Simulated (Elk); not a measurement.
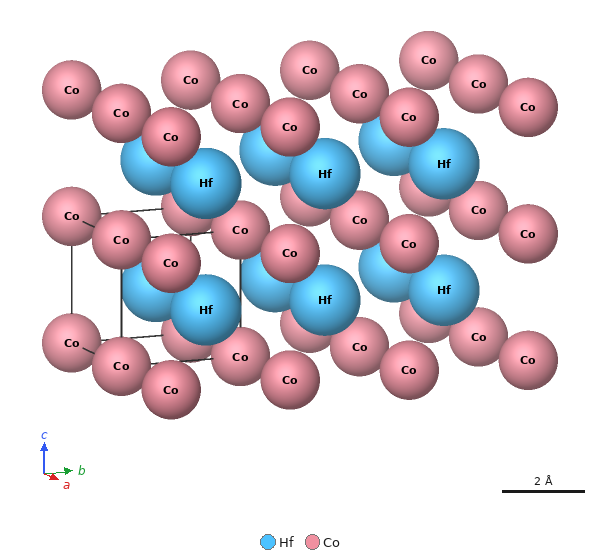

**Figure 1.** The input geometry (spheres-only view of the cell of the calculation, repeated 2 × 3 × 2, seen slightly off an axis).

Single-point calculation, with input and output: HfCo

System: HfCo (2 atoms in the cell).
Method: DFT, PBEsol, all-electron APW+lo, Dirac cores, scalar-relativistic bands; ground state, spin-polarised (Elk 11.2.3 (patched build)).

The structure derives from an entry of the Crystallography Open Database. It belongs to a series of runs on one base structure; here: lmaxo = 4.

### Standard output
```
┌─────────────────────────────────┐
│ Elk code version 11.2.3 started │
└─────────────────────────────────┘

Info(readinput): the functional depends on the density's gradient
 twice the muffin-tin radial points are taken where nrmtscf is not given

┌──────────────────┐
│ Current task : 0 │
└──────────────────┘

Info(findsymcrys): atomic basis shift (lattice) :
  0.5000000000      0.5000000000      0.5000000000
See GEOMETRY.OUT for new atomic positions

Warning(init1): few empty states an atom for a second variation :    5.000000000
 they are its basis, with spin, DFT+U, afieldc (12 by default), in Hartree-Fock and RDMFT; 30 and more for pressures

Warning(gndstate): core states of species 2 leak from the muffin-tin :   0.1345176847E-02

┌──────────────────┐
│ Elk code stopped │
└──────────────────┘
```

### INFO.OUT (set-up, first and last loops)
```
┌─────────────────────────┐
│ Elk code version 11.2.3 │
└─────────────────────────┘

All units are atomic (Hartree, Bohr, etc.)

┌─────────────────────────────────────────────────┐
│ Ground-state run starting from atomic densities │
└─────────────────────────────────────────────────┘

Lattice vectors :
   5.979093458       0.000000000       0.000000000
   0.000000000       5.979093458       0.000000000
   0.000000000       0.000000000       5.979093458

Reciprocal lattice vectors :
   1.050859190       0.000000000       0.000000000
   0.000000000       1.050859190       0.000000000
   0.000000000       0.000000000       1.050859190

Unit cell volume      :    213.7499519
Brillouin zone volume :    1.160469096

Muffin-tin inner radius fraction :   0.1000000000E-01

Nuclei treated as point charges

Species : 1 (Hf)
 parameters loaded from : Hf.in
 name : hafnium
 nuclear charge    :   -72.00000000
 electronic charge :    72.00000000
 atomic mass :    325367.3659
 muffin-tin radius :    2.570000000
 number of radial points in muffin-tin :   1049
 inner part over the whole radius :   0.9774325298E-02
 number on inner part of muffin-tin    :    757
 approximate nuclear radius :   0.1000320365E-03
 number of mesh points to nuclear radius :    408
 atomic positions (lattice), magnetic fields (Cartesian) :
  1 :   0.00000000  0.00000000  0.00000000    0.00000000  0.00000000  0.00000000

Species : 2 (Co)
 parameters loaded from : Co.in
 name : cobalt
 nuclear charge    :   -27.00000000
 electronic charge :    27.00000000
 atomic mass :    107428.6517
 muffin-tin radius :    2.200000000
 number of radial points in muffin-tin :    749
 inner part over the whole radius :   0.9951974971E-02
 number on inner part of muffin-tin    :    533
 approximate nuclear radius :   0.7243775530E-04
 number of mesh points to nuclear radius :    265
 atomic positions (lattice), magnetic fields (Cartesian) :
  1 :   0.50000000  0.50000000  0.50000000    0.00000000  0.00000000 -0.50000000

Total number of atoms per unit cell :    2
Total muffin-tin volume :    115.7052470
 ratio of muffin-tin to unit cell volume :   0.5413112189

Spin treatment :
 spin-polarised
 global magnetic field (Cartesian) :    0.000000000       0.000000000       0.000000000
 collinear magnetisation in z-direction

Number of Bravais lattice symmetries :   48
Number of crystal symmetries         :   48
Crystal has inversion symmetry
Real symmetric eigensolver will be used

k-point grid :      8     8     8
k-point offset :    0.000000000       0.000000000       0.000000000
k-point set is reduced with full crystal symmetry group
Total number of k-points :       35

Muffin-tin radius times maximum |G+k| :    7.500000000
 using average radius
Maximum |G+k| for APW functions       :    3.144654088
Maximum (1/2)|G+k|²                   :    4.944424667
Maximum |G| for potential and density :    14.00000000
Constant for pseudocharge density :    9
 order of it for each species :   14  14
 order of it for pair densities of each species (exact exchange by exxq0 0: 14) :   13   9
Radial integration step length :    4

G-vector grid sizes :     27    27    27
Number of G-vectors :     9843

Maximum angular momentum used for
 APW functions            :    9
 outer part of muffin-tin :    4
 inner part of muffin-tin :    2

Total nuclear charge    :   -99.00000000
Total core charge       :    58.00000000
Total valence charge    :    41.00000000
Total excess charge     :    0.000000000
Total electronic charge :    99.00000000

Effective Wigner radius, rₛ :   0.8017901942

Number of empty states         :     10
Total number of valence states :     62
Total number of core states    :     58

Third-order local-orbitals added for an l without core states : T
Total number of local-orbitals :     56

Exchange-correlation functional :     22     0     0
 PBEsol, Phys. Rev. Lett. 100, 136406 (2008)
 gradient requirement :    1
 generalised gradient approximation (GGA)

Smearing type :    3
 Fermi-Dirac
Smearing width :   0.1000000000E-02
Effective electronic temperature (K) :    315.7750248

Mixing type :    3
 Broyden mixing, J. Phys. A: Math. Gen. 17, L317 (1984)

Kohn-Sham potential initialised from atomic data

┌──────────────────────────────┐
│ Self-consistent loop started │
└──────────────────────────────┘

┌─────────────────┐
│ Loop number : 1 │
└─────────────────┘

Energies :
 Fermi                       :     0.23936874802809
 sum of occupied eigenvalues :     -10034.347141947
 electron kinetic            :      18292.501273533
 core electron kinetic       :      17619.693337343
 Coulomb                     :     -34414.320727504
 Coulomb potential           :     -27850.659919563
 nuclear-nuclear             :     -1663.7026321626
 electron-nuclear            :     -37690.128860525
 Hartree                     :      4939.5107651831
 Madelung                    :     -20488.990767723
 xc potential                :     -476.12479626558
 xc effective B-field        :    -0.27616445455857E-01
 external B-field            :      0.0000000000000
 exchange                    :     -357.64014445551
 correlation                 :     -6.3091831287906
 electron entropic           :    -0.14085777583712E-03
 total energy                :     -16485.768922414
 (external B-field energy excluded from total)

Charges :
 core                        :    58.00000000
 valence                     :    41.00000000
 interstitial                :    3.160946423
 muffin-tins (core leakage)
  species : 1 (Hf)
   atom 1                    :    69.39313707     (  0.1038251284E-05)
  species : 2 (Co)
   atom 1                    :    26.44591651     (  0.1358005138E-02)
 total in muffin-tins        :    95.83905358
 total calculated charge     :    98.99715339
 total charge                :    99.00000000
 error                       :   0.2846610252E-02

Moments :
 interstitial                :  -0.1095012466
 muffin-tins
  species : 1 (Hf)
   atom 1                    :  -0.1483281521
  species : 2 (Co)
   atom 1                    :    1.098003190
 total in muffin-tins        :   0.9496750375
 total moment                :   0.8401737909

[... loops left out ...]

┌──────────────────┐
│ Loop number : 23 │
└──────────────────┘

Energies :
 Fermi                       :     0.36559150773875
 sum of occupied eigenvalues :     -10028.625901299
 electron kinetic            :      18294.995734424
 core electron kinetic       :      17620.401133826
 Coulomb                     :     -34416.782271029
 Coulomb potential           :     -27844.956502826
 nuclear-nuclear             :     -1663.7026321626
 electron-nuclear            :     -37700.835428704
 Hartree                     :      4947.7557898379
 Madelung                    :     -20494.304019616
 xc potential                :     -478.66493662343
 xc effective B-field        :    -0.19628000386972E-03
 external B-field            :      0.0000000000000
 exchange                    :     -357.46295020797
 correlation                 :     -6.3119878787408
 electron entropic           :    -0.24503600204508E-03
 total energy                :     -16485.561719728
 (external B-field energy excluded from total)

Charges :
 core                        :    58.00000000
 valence                     :    41.00000000
 interstitial                :    3.301198393
 muffin-tins (core leakage)
  species : 1 (Hf)
   atom 1                    :    69.90219791     (  0.9028343584E-06)
  species : 2 (Co)
   atom 1                    :    25.79660370     (  0.1345176847E-02)
 total in muffin-tins        :    95.69880161
 total calculated charge     :    98.99780102
 total charge                :    99.00000000
 error                       :   0.2198979288E-02

Moments :
 interstitial                :   0.1322240253E-02
 muffin-tins
  species : 1 (Hf)
   atom 1                    :   0.1326414509E-02
  species : 2 (Co)
   atom 1                    :   0.8967674311E-01
 total in muffin-tins        :   0.9100315762E-01
 total moment                :   0.9232539787E-01

┌──────────────────────────────┐
│ Self-consistent loop stopped │
└──────────────────────────────┘

Warning : core states of species 2 leak from the muffin-tin :   0.1345176847E-02

Wrote STATE.OUT
```

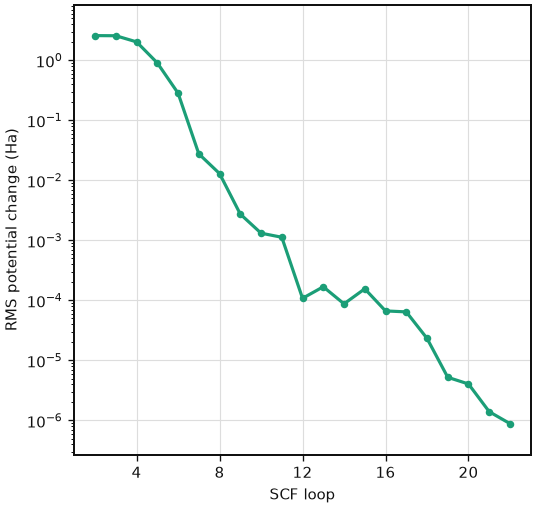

**Figure 2.** Convergence of the self-consistent field: RMS potential change against the SCF loop. The residual falls almost steadily, with no more than small rises.

The run was set up as follows.

### Input (elk.in)
```
tasks
  0

xctype
  22

spinpol
  .true.

reducebf
  0.5

rgkmax
  7.5

gmaxvr
  14.0

lmaxapw
  9

lmaxo
  4

lmaxi
  2

nrmtscf
  1.5

lradstp
  4

nempty
  5

epspot
  1e-06

epsengy
  0.0001

maxscl
  150

swidth
  0.001

sppath
  './'

avec
  5.97909345832 0.00000000000 0.00000000000
  0.00000000000 5.97909345832 0.00000000000
  0.00000000000 0.00000000000 5.97909345832

atoms
  2
  'Hf.in'
  1
  0.500000000000 0.500000000000 0.500000000000   0.000 0.000 0.000
  'Co.in'
  1
  0.000000000000 0.000000000000 0.000000000000   0.000 0.000 -0.500

ngridk
  8 8 8
```

Launch command:
```bash
OMP_NUM_THREADS=2 elk
```

### Summary

- outcome: converged
- space group (tolerance 0.01 Å): Pm-3m (221)
- total energy: −16485.561720 hartree
- Fermi energy: 0.365592 hartree
- hardware: 2 threads of Arm Neoverse N1, 98 GiB of memory available, shared host
- wall time: 24 s (CPU time 44 s)
- peak memory: 0.06 GiB

Settings noted for this run: lmaxo = 4. These settings are looser than, or depart from, a standard set-up, so the numbers are not reference values for this system. The electronic state found may not be the lowest one. The program warns: few empty states an atom for a second variation :    5.000000000 they are its basis, with spin, DFT+U, afieldc (12 by default), in Hartree-Fock and RDMFT; 30 and more for pressures; core states of species 2 leak from the muffin-tin. Spin–orbit coupling is left out, which matters for Hf.
